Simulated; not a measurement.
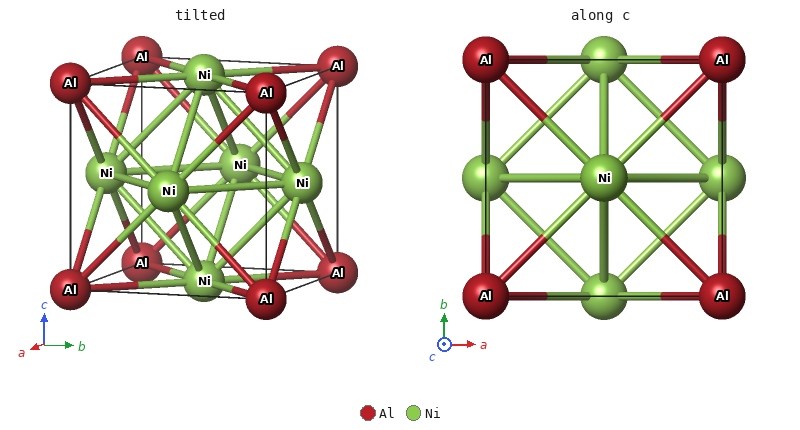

We look at a ball-and-stick model of the crystal slightly off an axis and along the c axis. The outline marks the conventional unit cell. Cell: a = 3.57 Å, b = 3.57 Å, c = 3.57 Å, α = 90.00°, β = 90.00°, γ = 90.00°.

Starting structure: a structure listed in the Materials Project. Earlier steps of the study may have refined or changed the cell and positions. A calculation with the program used it as input.

**What structure is drawn here?**

The material is AlNi$_{3}$. Its lattice is primitive cubic, its space group Pm-3m (No. 221). This arrangement goes by the name Cu₃Au (L1₂) type. It has 4 atoms to the cell (1 Al, 3 Ni). Al is coordinated by twelve Ni in a cuboctahedral arrangement at about 2.5 Å. The neighbours of Ni are eight Ni and four Al in a cuboctahedral arrangement (about 2.5 Å to Ni, 2.5 Å to Al). The bonds build a three-dimensional framework.

The numbers come from an electronic-structure code, DFT PBE, scalar-relativistic, plane waves, PAW, using a 420 eV plane-wave basis, a 12×12×12 mesh of k-points, Gaussian smearing of 0.1 eV, collinear spins.

**Which atoms carry magnetic moments in this run, and how do they order?**

The state reached is ferromagnetic. Sizes: Ni 0.3 μB; net moment 0.7 μB in the run's cell of 4 atoms.

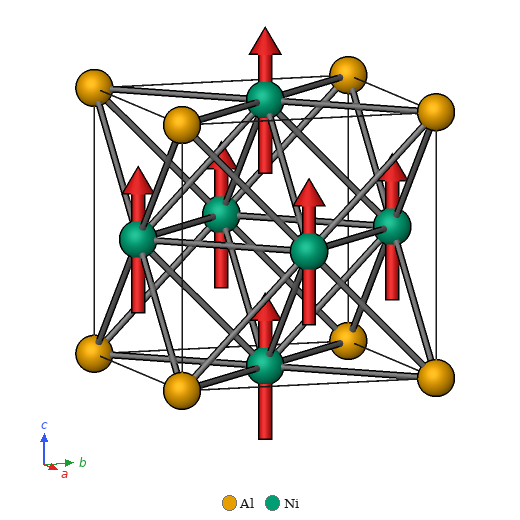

Site moments above 0.25 μB as arrows, small induced ones on non-metal atoms left out (red along the largest or up, blue against, purple across). The run's cell of 4 atoms is drawn.

**Is the electronic structure metallic or gapped?**

No gap: in this calculation bands cross the Fermi level.

**What net charge does each kind of atom have (Bader)?**

Al +1.84 e; Ni -0.61 e.

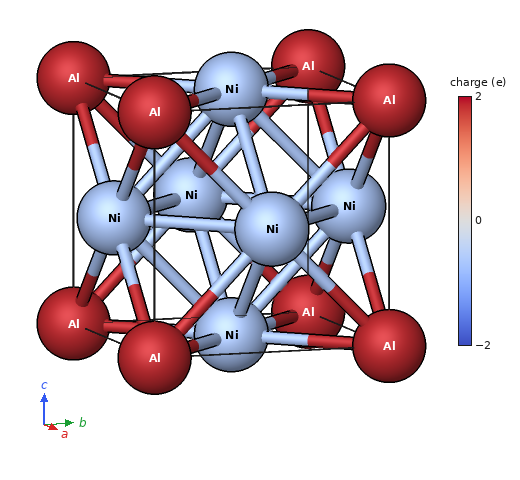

The atoms coloured by those charges. The run's cell of 4 atoms is drawn.

**Is this the optimised geometry for these settings?**

Yes. All forces vanish to within 0.01 eV/Å. The pressure is 0.0 GPa, close to zero.

Run time: a run of the calculation behind this (4 atoms in its input, 2 SCF iterations) took 64 s of wall time on one thread of Arm Neoverse V1. Command: `dft run input.yaml --threads 1 --pin off --max-ram 2560MiB --backend cpu --events-out ev --progress --plain --runs-dir out`. The host was shared, and the program was a development build.
